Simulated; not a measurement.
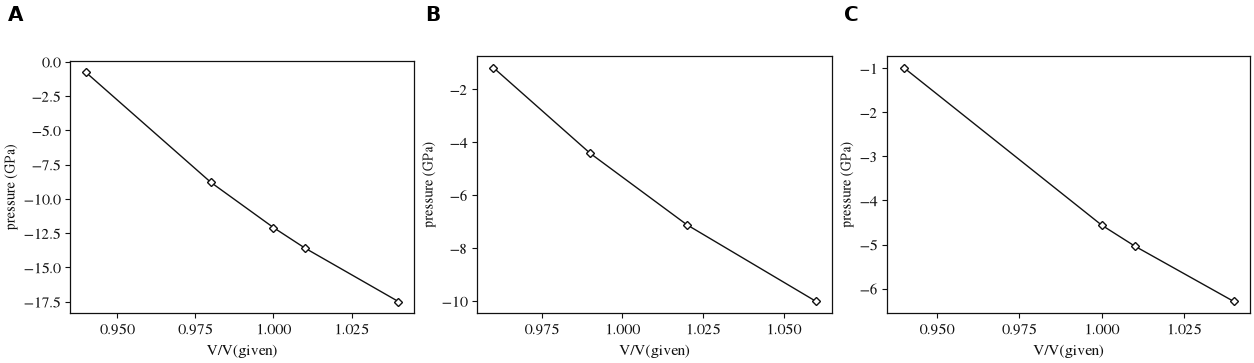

Each panel shows the pressure against V/V(given) for one of these solids: BaF₂, Fm-3m (No. 225), 19.9 Å³/atom; Cu₃Pt, Pm-3m (No. 221), 12.8 Å³/atom; ZrGa₃, I4/mmm (No. 139), 17.2 Å³/atom.

Computed with an electronic-structure code: periodic Kohn-Sham DFT of a crystal at fixed atoms, scaled to the stated factor times the given cell; pressure positive in compression, energy less spherical unpolarised free atoms. Level: LDA.

> Which panel belongs to which solid?

A is Cu₃Pt (pressure from −17.5 GPa to −0.8 GPa); B is ZrGa₃ (pressure from −10.010 GPa to −1.187 GPa); C is BaF₂ (pressure from −6.287 GPa to −0.990 GPa).

For BaF₂, limits of the calculation: no spin-orbit coupling on heavy atoms; the volumes run don't bracket the minimum of the energy, so any equilibrium value is extrapolated.

For Cu₃Pt, limits of the calculation: PAW files made with PBE; field gradient without spin-orbit coupling on heavy atoms; no gap: field gradients move with the k mesh; no spin-orbit coupling on heavy atoms; the volumes run don't bracket the minimum of the energy, so any equilibrium value is extrapolated.

For ZrGa₃, limits of the calculation: PAW files made with PBE; no gap: field gradients move with the k mesh; the volumes run don't bracket the minimum of the energy, so any equilibrium value is extrapolated; the atomic fractions, and in a volume scan the shape, are frozen while scaling, which makes layered, chain and framework solids too stiff.

Cost: 13 timed runs behind this (inputs of 3 to 4 atoms) needed 5.7 to 32 s of wall time each (median 8.9 s), on one thread of various Arm Neoverse and Intel Xeon processors. Launch command: `dft run input.yaml --threads 1 --pin off --max-ram 4096MiB --backend cpu --events-out ev --progress --plain --runs-dir out`. The hosts were shared with other jobs. The program was a development build.
